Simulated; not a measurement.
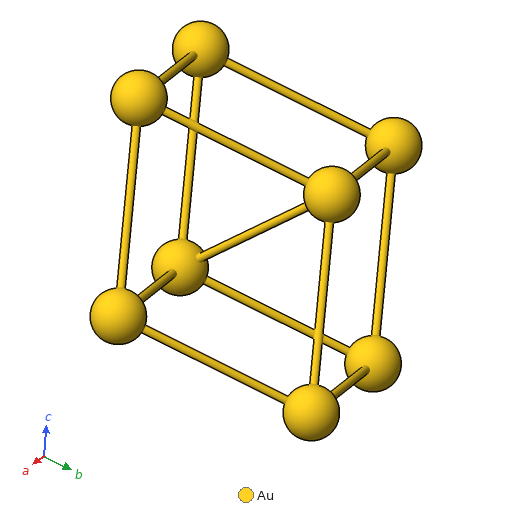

System: Au, space group Im-3m (No. 229). The picture shows the cell.

The given structure:
```
CELL_PARAMETERS angstrom
-1.65727 1.65727 1.65727
1.65727 -1.65727 1.65727
1.65727 1.65727 -1.65727
ATOMIC_POSITIONS crystal
Au 0.00000 0.00000 0.00000
```

Computed with an electronic-structure code: biaxial strain in the xy plane and strain along z of a crystal, fractional coordinates fixed, by plane-wave density functional theory with PAW datasets, free energies less that of the undisturbed cell. Level: PBEsol, no spin polarisation.

```json
{"setting": "wave cutoff", "value": "420 eV"}
{"setting": "k mesh", "value": "20×20×20"}
{"setting": "occupations", "value": "Gaussian"}
{"setting": "smearing width", "value": "0.15 eV"}
{"setting": "k shift", "value": "(0, 0, 0) (mesh steps)"}
{"setting": "start", "value": "as given"}
```

Predict the map of the energy change over strain zz and strain xx = yy. The grid: strain zz −0.03, −0.015, 0, 0.015, 0.03 ; strain xx = yy −0.03, −0.015, 0, 0.015, 0.03.

At the origin a neighbouring grid point lies 33 meV/atom lower, so the given structure isn't at the minimum of this landscape. The energy change is least, −37 meV/atom, at strain zz of 0 and strain xx = yy of −0.03 (and at symmetry-related or equal points), and largest, 144 meV/atom, at strain zz of 0.03 and strain xx = yy of 0.03.

Energy change (meV/atom); rows strain xx = yy, columns strain zz:
|  | −0.03 | −0.015 | 0 | 0.015 | 0.03 |
| --- | --- | --- | --- | --- | --- |
| −0.03 | −31 | −36 | −37 | −34 | −27 |
| −0.015 | −37 | −33 | −26 | −15 | −1 |
| 0 | −26 | −15 | 0 | 18 | 37 |
| 0.015 | −1 | 17 | 38 | 61 | 86 |
| 0.03 | 35 | 59 | 86 | 114 | 144 |

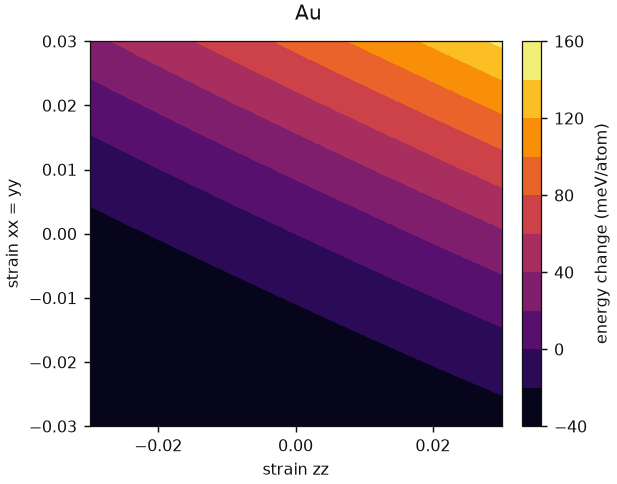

Limits of the calculation: reference crystal is not relaxed.

Run times: 25 of the runs behind this (PBEsol single point) needed 6.1 to 20 s of wall time each (median 15 s), on one thread of Intel Xeon at 2.5 GHz (Skylake/Cascade Lake). Launch command: `dft run input.yaml --threads 1 --pin off --max-ram 2560MiB --backend cpu --events-out ev --progress --plain --runs-dir out`. The hosts were shared, and the program was a development build.
